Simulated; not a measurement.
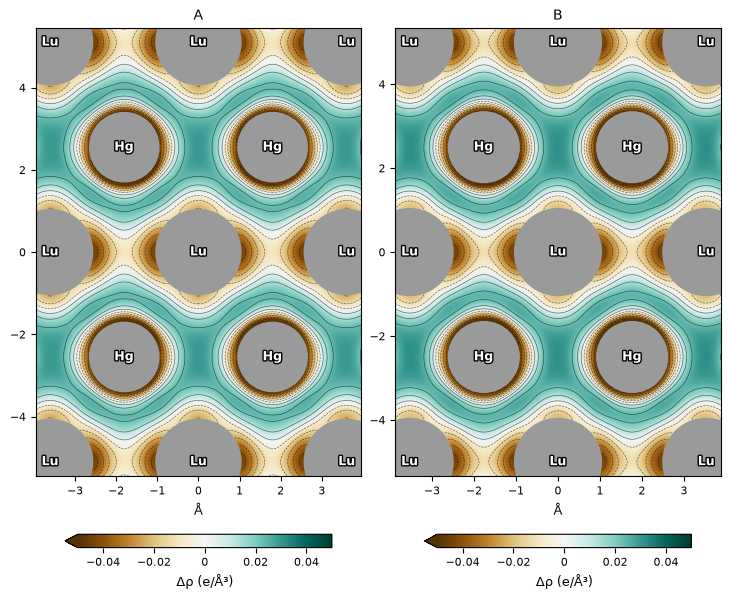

LuHg: deformation density on the (101) plane of the conventional cell at two volumes, with the same fractional coordinates and one colour scale. Grey discs cover the cores. Panel B has 94 % of the volume of panel A.

Space group Pm-3m.

Method: DFT PBE, scalar-relativistic, plane waves, PAW.

### How do bonds, bonding charge and pressure respond to this change of volume?

From A to B, Hg–Lu goes from 3.12 to 3.06 Å, and Δρ at its midpoint stays at +0.02 e/Å³. The pressure is 3.1 GPa in A and 9.1 GPa in B. The rearranged charge is 0.23 e an atom in A and 0.23 e in B.

Run times: 23 s (base cell) and 22 s (scaled cell), on 1 thread of Arm Neoverse N1 (shared host).
